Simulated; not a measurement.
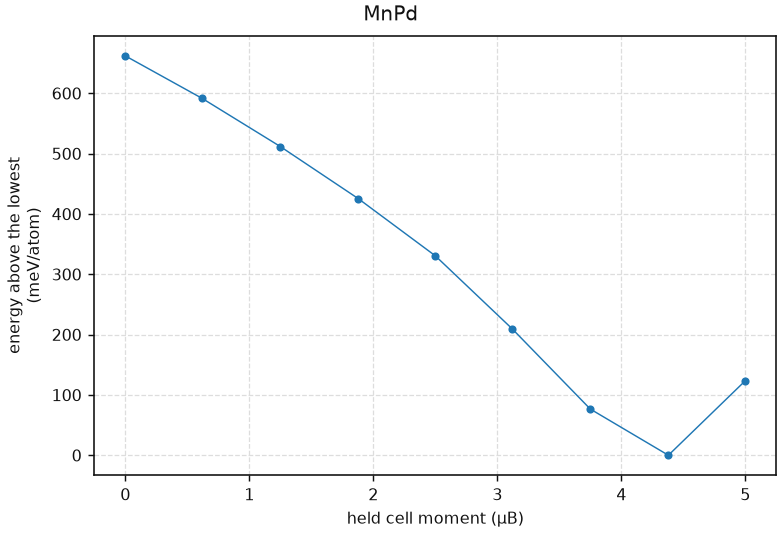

The picture above shows the energy above the lowest against held cell moment for MnPd, space group P4/mmm (No. 123).

Structure:
```
Mn Pd
1.0
     2.87700    0.00000    0.00000
     0.00000    2.87700    0.00000
     0.00000    0.00000    3.58500
Mn Pd
1 1
Direct
  0.00000 0.00000 0.00000
  0.50000 0.50000 0.50000
```

Method: fixed-spin-moment curve at fixed atoms: the total collinear moment of the cell is held, energies count from the lowest point of the curve, pressure is positive in compression; plane-wave DFT of a periodic cell. Level: PBE, collinear spin.

```csv
setting,value
cell charge,0 e
exact exchange fraction,0
potentials,PAW default
wave cutoff,420 eV
k mesh,14x14x12
k shift,none
occupation rule,Gaussian
occupation width,0.1 eV
```

From this curve and the settings, what does the calculation give for the pressure and largest site moment at the same points?

The pressure rises from −19.1 GPa at held cell moment 0.00 μB to 8.3 GPa at 5.00 μB, and changes sign near 3.99 μB. The largest site moment rises from 0.000 μB at held cell moment 0.00 μB to 4.163 μB at 5.00 μB.

```tsv
held cell moment (μB)	pressure (GPa)	largest site moment (μB)
0.00	-19.1	0.000
0.62	-16.5	0.742
1.25	-15.9	1.346
1.88	-14.1	1.909
2.50	-11.0	2.470
3.12	-6.3	3.055
3.75	-1.8	3.524
4.38	2.9	3.903
5.00	8.3	4.163
```

Keep in mind: one run started without moments.

Cost: 9 timed runs behind this (PBE single point; inputs of 2 atoms) took 15 to 43 s of wall time each (median 28 s), on one thread of Arm Neoverse V1. Launch command: `dft run input.yaml --threads 1 --pin off --max-ram 2560MiB --backend cpu --events-out ev --progress --plain --runs-dir out`. The hosts were shared with other jobs. The program was a development build.
